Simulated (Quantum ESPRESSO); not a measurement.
## Run report: Ga$_{2}$AsP, single-point calculation (part 1 of 3)

System: Ga$_{2}$AsP (R3m, 4 atoms in the cell).
Method: Kohn-Sham DFT of a periodic cell, PBEsol, GBRV 1.5 PBEsol, no spin polarisation (Quantum ESPRESSO 7.5).

The structure derives from a Materials Project entry. The volume is scaled by 1.06.

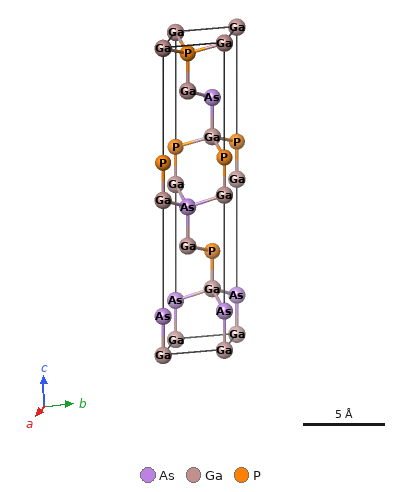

The input geometry (ball-and-stick view of the cell 3 times as large as that of the calculation, set on its symmetry axes, seen slightly off an axis). An atom can appear more than once, as a periodic image.

Results in brief:

```tsv
quantity	value
outcome	converged
space group (tolerance 0.01 Å)	R3m (160)
electrons treated	48
free energy	−12048.4748 eV
Fermi energy	6.992 eV
gap on the k-point mesh	0.51 eV
pressure	−4.13 GPa
hardware	2 threads of Intel Xeon (Granite Rapids), 192 GiB of memory available, shared host
wall time	3.2 min (CPU time 6.4 min)
peak memory	0.72 GiB
```

The input:
```
&CONTROL
  calculation = 'scf'
  prefix = 'pwscf'
  outdir = './tmp'
  pseudo_dir = './pseudo'
  tstress = .true.
  disk_io = 'nowf'
/
&SYSTEM
  ibrav = 0
  nat = 4
  ntyp = 3
  ecutwfc = 56
  ecutrho = 448
  nbnd = 33
  occupations = 'smearing'
  smearing = 'fd'
  degauss = 0.00367493
/
&ELECTRONS
  conv_thr = 8d-10
  electron_maxstep = 120
  mixing_beta = 0.5
/
ATOMIC_SPECIES
As    74.9216 as_pbesol_v1.uspp.F.UPF
Ga    69.7230 ga_pbesol_v1.4.uspp.F.UPF
P     30.9738 p_pbesol_v1.5.uspp.F.UPF
CELL_PARAMETERS angstrom
   2.0036507804    1.1568083174    6.5431255489
  -2.0036507804    1.1568083174    6.5431255489
   0.0000000000   -2.3136166349    6.5431255489
ATOMIC_POSITIONS crystal
As     0.8750665300    0.8750665300    0.8750665300
Ga     0.4975089600    0.4975089600    0.4975089600
Ga     0.0024443000    0.0024443000    0.0024443000
P      0.3749802200    0.3749802200    0.3749802200
K_POINTS automatic
8 8 8 0 0 0
```

Launched with:
```bash
OMP_NUM_THREADS=1 mpirun -n 2 pw.x -nk 2 -in pw.in > pw.out
```

What the program printed:
```
This program is part of the open-source Quantum ESPRESSO suite
     for quantum simulation of materials; please cite
         "P. Giannozzi et al., J. Phys.:Condens. Matter 21 395502 (2009);
         "P. Giannozzi et al., J. Phys.:Condens. Matter 29 465901 (2017);
         "P. Giannozzi et al., J. Chem. Phys. 152 154105 (2020);
          URL
     in publications or presentations arising from this work. More details at

     Message from routine setup:
     using ibrav=0 with symmetry is DISCOURAGED, use correct ibrav instead

     K-points division:     npool     =       2
     Subspace diagonalization in iterative solution of the eigenvalue problem:
     a serial algorithm will be used

     G-vector sticks info
     --------------------
     sticks:   dense  smooth     PW     G-vecs:    dense   smooth      PW
     Sum        3389    1693    527                98327    34613    5973

     Using Slab Decomposition

     bravais-lattice index     =            0
     lattice parameter (alat)  =      13.1149  a.u.
     unit-cell volume          =     614.0681 (a.u.)^3
     number of atoms/cell      =            4
     number of atomic types    =            3
     number of electrons       =        48.00
     number of Kohn-Sham states=           33
     kinetic-energy cutoff     =      56.0000  Ry
     charge density cutoff     =     448.0000  Ry
     scf convergence threshold =      8.0E-10
     mixing beta               =       0.5000
     number of iterations used =            8  plain     mixing
     Exchange-correlation= SLA  PW   PSX  PSC
                           (   1   4  10   8   0   0   0)

     celldm(1)=  13.114933  celldm(2)=   0.000000  celldm(3)=   0.000000
     celldm(4)=   0.000000  celldm(5)=   0.000000  celldm(6)=   0.000000

     crystal axes: (cart. coord. in units of alat)
               a(1) = (   0.288705   0.166684   0.942797 )
               a(2) = (  -0.288705   0.166684   0.942797 )
               a(3) = (   0.000000  -0.333368   0.942797 )

     reciprocal axes: (cart. coord. in units 2 pi/alat)
               b(1) = (  1.731870  0.999895  0.353558 )
               b(2) = ( -1.731870  0.999895  0.353558 )
               b(3) = ( -0.000000 -1.999791  0.353558 )

     PseudoPot. # 1 for As read from file:
     as_pbesol_v1.uspp.F.UPF
     Pseudo is Ultrasoft + core correction, Zval =  5.0
     Generated by new atomic code, or converted to UPF format
     Using radial grid of  875 points,  6 beta functions with:
                l(1) =   0
                l(2) =   0
                l(3) =   1
                l(4) =   1
                l(5) =   2
                l(6) =   2
     Q(r) pseudized with  8 coefficients,  rinner =    1.300   1.300   1.300
                                                       1.300   1.300

     PseudoPot. # 2 for Ga read from file:
     ga_pbesol_v1.4.uspp.F.UPF
     Pseudo is Ultrasoft + core correction, Zval = 19.0
     Generated by new atomic code, or converted to UPF format
     Using radial grid of  871 points,  6 beta functions with:
                l(1) =   0
                l(2) =   0
                l(3) =   1
                l(4) =   1
                l(5) =   2
                l(6) =   2
     Q(r) pseudized with  8 coefficients,  rinner =    1.250   1.250   1.250
                                                       1.250   1.250

     PseudoPot. # 3 for P  read from file:
     p_pbesol_v1.5.uspp.F.UPF
     Pseudo is Ultrasoft + core correction, Zval =  5.0
     Generated by new atomic code, or converted to UPF format
     Using radial grid of  903 points,  6 beta functions with:
                l(1) =   0
                l(2) =   0
                l(3) =   1
                l(4) =   1
                l(5) =   2
                l(6) =   2
     Q(r) pseudized with  8 coefficients,  rinner =    1.300   1.300   1.300
                                                       1.300   1.300

     atomic species   valence    mass     pseudopotential
     As                5.00    74.92160     As( 1.00)
     Ga               19.00    69.72300     Ga( 1.00)
     P                 5.00    30.97380     P ( 1.00)

      6 Sym. Ops. (no inversion) found

   Cartesian axes

     site n.     atom                  positions (alat units)
         1        As     tau(   1) = (  -0.0000000  -0.0000000   2.4750295  )
         2        Ga     tau(   2) = (  -0.0000000  -0.0000000   1.4071494  )
         3        Ga     tau(   3) = (  -0.0000000  -0.0000000   0.0069134  )
         4        P      tau(   4) = (  -0.0000000  -0.0000000   1.0605903  )

     number of k points=    65  Fermi-Dirac smearing, width (Ry)=  0.0037
                       cart. coord. in units 2pi/alat
        k(    1) = (   0.0000000   0.0000000   0.0000000), wk =   0.0039062
        k(    2) = (  -0.0000000  -0.2499738   0.0441948), wk =   0.0234375
        k(    3) = (  -0.0000000  -0.4999477   0.0883895), wk =   0.0234375
        k(    4) = (  -0.0000000  -0.7499215   0.1325843), wk =   0.0234375
        k(    5) = (   0.0000000   0.9998953  -0.1767790), wk =   0.0117188
        k(    6) = (  -0.2164837  -0.1249869   0.0883895), wk =   0.0234375
        k(    7) = (  -0.2164837  -0.3749608   0.1325843), wk =   0.0468750
        k(    8) = (  -0.2164837  -0.6249346   0.1767790), wk =   0.0468750
        k(    9) = (  -0.2164837   1.1248823  -0.1325843), wk =   0.0468750
        k(   10) = (  -0.2164837   0.8749084  -0.0883895), wk =   0.0468750
        k(   11) = (  -0.2164837   0.6249346  -0.0441948), wk =   0.0468750
        k(   12) = (  -0.2164837   0.3749608   0.0000000), wk =   0.0234375
        k(   13) = (  -0.4329674  -0.2499738   0.1767790), wk =   0.0234375
        k(   14) = (  -0.4329674  -0.4999477   0.2209738), wk =   0.0468750
        k(   15) = (  -0.4329674   1.2498692  -0.0883895), wk =   0.0468750
        k(   16) = (  -0.4329674   0.9998953  -0.0441948), wk =   0.0468750
        k(   17) = (  -0.4329674   0.7499215   0.0000000), wk =   0.0234375
        k(   18) = (  -0.6494511  -0.3749608   0.2651685), wk =   0.0234375
        k(   19) = (  -0.6494511   1.3748561  -0.0441948), wk =   0.0468750
        k(   20) = (  -0.6494511   1.1248823   0.0000000), wk =   0.0234375
        k(   21) = (   0.8659348   0.4999477  -0.3535580), wk =   0.0117188
        k(   22) = (  -0.0000000   0.0000000   0.1325843), wk =   0.0078125
        k(   23) = (  -0.0000000  -0.2499738   0.1767790), wk =   0.0234375
        k(   24) = (  -0.0000000  -0.4999477   0.2209738), wk =   0.0234375
        k(   25) = (   0.0000000   1.2498692  -0.0883895), wk =   0.0234375
        k(   26) = (   0.0000000   0.9998953  -0.0441948), wk =   0.0234375
        k(   27) = (   0.0000000   0.7499215   0.0000000), wk =   0.0234375
        k(   28) = (   0.0000000   0.4999477   0.0441948), wk =   0.0234375
        k(   29) = (  -0.2164837  -0.1249869   0.2209738), wk =   0.0234375
        k(   30) = (  -0.2164837  -0.3749608   0.2651685), wk =   0.0468750
        k(   31) = (  -0.2164837   1.3748561  -0.0441948), wk =   0.0468750
        k(   32) = (  -0.2164837   1.1248823   0.0000000), wk =   0.0468750
        k(   33) = (  -0.2164837   0.8749084   0.0441948), wk =   0.0468750
        k(   34) = (  -0.2164837   0.6249346   0.0883895), wk =   0.0468750
        k(   35) = (  -0.4329674  -0.2499738   0.3093633), wk =   0.0234375
        k(   36) = (  -0.4329674   1.4998430   0.0000000), wk =   0.0468750
        k(   37) = (  -0.4329674   1.2498692   0.0441948), wk =   0.0468750
        k(   38) = (  -0.4329674   0.9998953   0.0883895), wk =   0.0468750
        k(   39) = (  -0.4329674   0.7499215   0.1325843), wk =   0.0468750
        k(   40) = (   1.0824185   0.6249346  -0.3093633), wk =   0.0234375
        k(   41) = (   1.0824185   0.3749608  -0.2651685), wk =   0.0468750
        k(   42) = (   1.0824185   0.1249869  -0.2209738), wk =   0.0468750
        k(   43) = (   1.0824185  -0.1249869  -0.1767790), wk =   0.0234375
        k(   44) = (   0.8659348   0.4999477  -0.2209738), wk =   0.0234375
        k(   45) = (   0.8659348   0.2499738  -0.1767790), wk =   0.0468750
        k(   46) = (   0.6494511   0.3749608  -0.1325843), wk =   0.0234375
        k(   47) = (  -0.0000000   0.0000000   0.2651685), wk =   0.0078125
        k(   48) = (  -0.0000000  -0.2499738   0.3093633), wk =   0.0234375
        k(   49) = (   0.0000000   1.4998430   0.0000000), wk =   0.0234375
        k(   50) = (   0.0000000   1.2498692   0.0441948), wk =   0.0234375
        k(   51) = (   0.0000000   0.9998953   0.0883895), wk =   0.0234375
        k(   52) = (  -0.2164837  -0.1249869   0.3535580), wk =   0.0234375
        k(   53) = (  -0.2164837   1.6248299   0.0441948), wk =   0.0468750
        k(   54) = (  -0.2164837   1.3748561   0.0883895), wk =   0.0468750
        k(   55) = (  -0.2164837   1.1248823   0.1325843), wk =   0.0468750
        k(   56) = (   1.2989021   0.7499215  -0.2651685), wk =   0.0234375
        k(   57) = (   1.2989021   0.4999477  -0.2209738), wk =   0.0468750
        k(   58) = (   1.2989021   0.2499738  -0.1767790), wk =   0.0234375
        k(   59) = (   1.0824185   0.6249346  -0.1767790), wk =   0.0234375
        k(   60) = (  -0.0000000  -0.0000000   0.3977528), wk =   0.0078125
        k(   61) = (  -0.0000000   1.7498168   0.0883895), wk =   0.0234375
        k(   62) = (  -0.0000000   1.4998430   0.1325843), wk =   0.0234375
        k(   63) = (   1.5153858   0.8749084  -0.2209738), wk =   0.0234375
        k(   64) = (   1.5153858   0.6249346  -0.1767790), wk =   0.0234375
        k(   65) = (   0.0000000   0.0000000  -0.5303370), wk =   0.0039062

     Dense  grid:    98327 G-vectors     FFT dimensions: (  90,  90,  90)

     Smooth grid:    34613 G-vectors     FFT dimensions: (  64,  64,  64)

     Initial potential from superposition of free atoms

     starting charge      45.9996, renormalised to      48.0000
     Starting wfcs are   32 randomized atomic wfcs +    1 random wfcs

     Self-consistent Calculation

     iteration #  1     ecut=    56.00 Ry     beta= 0.50
     Davidson diagonalization with overlap
     ethr =  1.00E-02,  avg # of iterations =  5.9

     total energy              =    -878.20466556 Ry
     estimated scf accuracy    <      14.28239882 Ry

     iteration #  2     ecut=    56.00 Ry     beta= 0.50
     Davidson diagonalization with overlap
     ethr =  1.00E-02,  avg # of iterations =  3.0

     total energy              =    -885.11596295 Ry
     estimated scf accuracy    <       4.96669685 Ry

     iteration #  3     ecut=    56.00 Ry     beta= 0.50
     Davidson diagonalization with overlap
     ethr =  1.00E-02,  avg # of iterations =  2.0

     total energy              =    -885.53656891 Ry
     estimated scf accuracy    <       0.41711341 Ry

     iteration #  4     ecut=    56.00 Ry     beta= 0.50
     Davidson diagonalization with overlap
     ethr =  8.69E-04,  avg # of iterations =  2.0

     total energy              =    -885.52655985 Ry
     estimated scf accuracy    <       0.07605439 Ry

     iteration #  5     ecut=    56.00 Ry     beta= 0.50
     Davidson diagonalization with overlap
     ethr =  1.58E-04,  avg # of iterations =  2.9

     total energy              =    -885.54618865 Ry
     estimated scf accuracy    <       0.00067990 Ry

     iteration #  6     ecut=    56.00 Ry     beta= 0.50
     Davidson diagonalization with overlap
     c_bands:  1 eigenvalues not converged
     ethr =  1.42E-06,  avg # of iterations =  9.3

     total energy              =    -885.54644144 Ry
     estimated scf accuracy    <       0.00045639 Ry

     iteration #  7     ecut=    56.00 Ry     beta= 0.50
     Davidson diagonalization with overlap
     ethr =  9.51E-07,  avg # of iterations =  2.0

     total energy              =    -885.54656035 Ry
     estimated scf accuracy    <       0.00001528 Ry

     iteration #  8     ecut=    56.00 Ry     beta= 0.50
     Davidson diagonalization with overlap
     ethr =  3.18E-08,  avg # of iterations =  3.7

     total energy              =    -885.54655938 Ry
     estimated scf accuracy    <       0.00000729 Ry

     iteration #  9     ecut=    56.00 Ry     beta= 0.50
     Davidson diagonalization with overlap
     ethr =  1.52E-08,  avg # of iterations =  2.3

     total energy              =    -885.54656141 Ry
     estimated scf accuracy    <       0.00000005 Ry

     iteration # 10     ecut=    56.00 Ry     beta= 0.50
     Davidson diagonalization with overlap
     ethr =  1.10E-10,  avg # of iterations =  8.4

     total energy              =    -885.54656155 Ry
     estimated scf accuracy    <       0.00000040 Ry

     iteration # 11     ecut=    56.00 Ry     beta= 0.50
     Davidson diagonalization with overlap
     ethr =  1.10E-10,  avg # of iterations =  2.8

     total energy              =    -885.54656162 Ry
     estimated scf accuracy    <          5.0E-09 Ry

     iteration # 12     ecut=    56.00 Ry     beta= 0.50
     Davidson diagonalization with overlap
     ethr =  1.03E-11,  avg # of iterations =  2.5

     End of self-consistent calculation

          k = 0.0000 0.0000 0.0000 (  4247 PWs)   bands (ev):

   -87.4019 -87.3940 -87.3940 -87.2402 -87.2402 -87.2330  -8.0262  -7.9780
    -7.9780  -7.9164  -7.9164  -7.8671  -7.8259  -7.8259  -7.7618  -7.7618
    -5.5960  -3.8230   0.2569   5.4928   5.4928   6.6031   6.7045   6.7045
     7.2114   7.7004  10.3305  10.3305  10.4105  11.2665  11.2665  14.2805
    14.4466

          k =-0.0000-0.2500 0.0442 (  4321 PWs)   bands (ev):

   -87.4019 -87.3940 -87.3940 -87.2402 -87.2402 -87.2330  -8.0264  -7.9822
    -7.9741  -7.9183  -7.9155  -7.8671  -7.8292  -7.8222  -7.7640  -7.7616
    -5.4325  -3.7142   0.3475   4.4044   5.0694   5.2991   6.3069   6.3320
     8.4028   8.7545  10.1159  10.8465  10.8625  11.1612  11.7781  14.5168
    15.0989

          k =-0.0000-0.4999 0.0884 (  4340 PWs)   bands (ev):

   -87.4019 -87.3940 -87.3940 -87.2402 -87.2402 -87.2330  -8.0311  -7.9887
    -7.9652  -7.9223  -7.9127  -7.8736  -7.8292  -7.8140  -7.7689  -7.7603
    -4.9658  -3.4402   0.4820   3.0445   3.3297   4.9161   5.5375   5.6616
     8.9042   9.2721  10.0889  11.7202  11.9153  12.2002  12.9644  13.7744
    14.3883

          k =-0.0000-0.7499 0.1326 (  4336 PWs)   bands (ev):

   -87.4019 -87.3940 -87.3940 -87.2402 -87.2402 -87.2330  -8.0405  -7.9914
    -7.9577  -7.9260  -7.9086  -7.8837  -7.8239  -7.8071  -7.7733  -7.7576
    -4.2809  -3.2327   0.3694   1.6450   2.9320   4.5494   4.6167   5.1412
     8.7206   9.1843  10.5703  11.9859  12.2484  12.7887  13.7651  13.7708
    14.6551

          k = 0.0000 0.9999-0.1768 (  4340 PWs)   bands (ev):

   -87.4019 -87.3940 -87.3940 -87.2402 -87.2402 -87.2330  -8.0452  -7.9921
    -7.9550  -7.9275  -7.9064  -7.8876  -7.8212  -7.8047  -7.7750  -7.7560
    -3.7100  -3.3930   0.5396   0.6927   3.5166   3.6397   4.5131   4.9474
     8.6490   9.0728  11.1700  11.2252  12.7396  12.8316  13.2529  13.5889
    16.2539

          k =-0.2165-0.1250 0.0884 (  4327 PWs)   bands (ev):

   -87.4019 -87.3940 -87.3940 -87.2402 -87.2402 -87.2330  -8.0264  -7.9821
    -7.9742  -7.9181  -7.9157  -7.8673  -7.8294  -7.8220  -7.7641  -7.7615
    -5.4186  -3.7495   0.4077   4.4659   4.8944   5.2191   6.3986   6.4771
     8.2069   8.7151  10.6277  10.6645  10.7469  11.0687  11.8821  14.1603
    15.2647

          k =-0.2165-0.3750 0.1326 (  4343 PWs)   bands (ev):

   -87.4019 -87.3940 -87.3940 -87.2402 -87.2402 -87.2330  -8.0287  -7.9876
    -7.9680  -7.9208  -7.9142  -7.8705  -7.8305  -7.8162  -7.7672  -7.7611
    -5.0910  -3.5807   0.5598   3.4226   3.7328   4.8072   5.4919   6.1319
     8.9711   9.5980  10.2592  10.7841  11.4787  11.9032  12.5789  13.6853
    14.5542

          k =-0.2165-0.6249 0.1768 (  4354 PWs)   bands (ev):

   -87.4019 -87.3940 -87.3940 -87.2402 -87.2402 -87.2330  -8.0355  -7.9922
    -7.9608  -7.9238  -7.9116  -7.8783  -7.8262  -7.8097  -7.7709  -7.7599
    -4.5009  -3.3227   0.5145   2.1608   3.0453   4.2721   4.5638   5.4388
     9.4983   9.9637  10.2356  11.7216  11.8562  11.9473  12.8867  14.2807
    14.7257

          k =-0.2165 1.1249-0.1326 (  4360 PWs)   bands (ev):

   -87.4019 -87.3940 -87.3940 -87.2402 -87.2402 -87.2330  -8.0423  -7.9937
    -7.9570  -7.9257  -7.9090  -7.8841  -7.8215  -7.8062  -7.7731  -7.7582
    -3.8039  -3.2888   0.4018   1.0071   3.2420   3.6556   4.4014   4.7075
     9.4612   9.9764  10.5269  11.1332  11.9013  12.5826  14.1222  14.3213
    14.8568

          k =-0.2165 0.8749-0.0884 (  4362 PWs)   bands (ev):

   -87.4019 -87.3940 -87.3940 -87.2402 -87.2402 -87.2330  -8.0424  -7.9934
    -7.9572  -7.9257  -7.9090  -7.8842  -7.8218  -7.8059  -7.7731  -7.7582
    -3.8892  -3.1643   0.3416   1.0007   3.1674   3.7259   4.1535   5.0362
     9.4136   9.8432  10.8236  11.1939  12.0397  12.4726  13.3795  14.2550
    15.5913

          k =-0.2165 0.6249-0.0442 (  4353 PWs)   bands (ev):

   -87.4019 -87.3940 -87.3940 -87.2402 -87.2402 -87.2330  -8.0358  -7.9916
    -7.9613  -7.9236  -7.9116  -7.8782  -7.8269  -7.8091  -7.7708  -7.7599
    -4.5683  -3.1792   0.3525   2.1789   3.0262   4.1660   4.5126   5.8143
     9.3136   9.7708  10.7447  11.6314  11.9445  12.2646  12.5601  13.6464
    14.7176

          k =-0.2165 0.3750 0.0000 (  4327 PWs)   bands (ev):

   -87.4019 -87.3940 -87.3940 -87.2402 -87.2402 -87.2330  -8.0289  -7.9874
    -7.9682  -7.9207  -7.9142  -7.8700  -7.8309  -7.8160  -7.7672  -7.7611
    -5.1322  -3.4806   0.3987   3.4661   3.7892   4.7542   5.4173   6.3725
     8.8935   9.5928  10.5264  10.8786  10.9047  11.8785  12.7853  14.1221
    14.7536

          k =-0.4330-0.2500 0.1768 (  4337 PWs)   bands (ev):

   -87.4019 -87.3940 -87.3940 -87.2402 -87.2402 -87.2330  -8.0322  -7.9887
    -7.9658  -7.9223  -7.9131  -7.8729  -7.8292  -7.8132  -7.7687  -7.7600
    -4.9212  -3.5330   0.6093   2.6820   3.6014   4.6819   5.9942   6.0522
     8.1200   8.8475  11.1466  11.1740  11.2587  12.2521  12.9435  13.3781
    15.7055

          k =-0.4330-0.4999 0.2210 (  4349 PWs)   bands (ev):

   -87.4019 -87.3940 -87.3940 -87.2402 -87.2402 -87.2330  -8.0371  -7.9928
    -7.9614  -7.9241  -7.9121  -7.8767  -7.8258  -7.8088  -7.7704  -7.7596
    -4.4865  -3.3339   0.5200   1.7582   3.4556   4.1161   4.9804   5.7137
     8.7624   9.4888  10.3603  10.8966  11.8176  12.3616  13.0172  14.9683
    15.2561

          k =-0.4330 1.2499-0.0884 (  4361 PWs)   bands (ev):
```
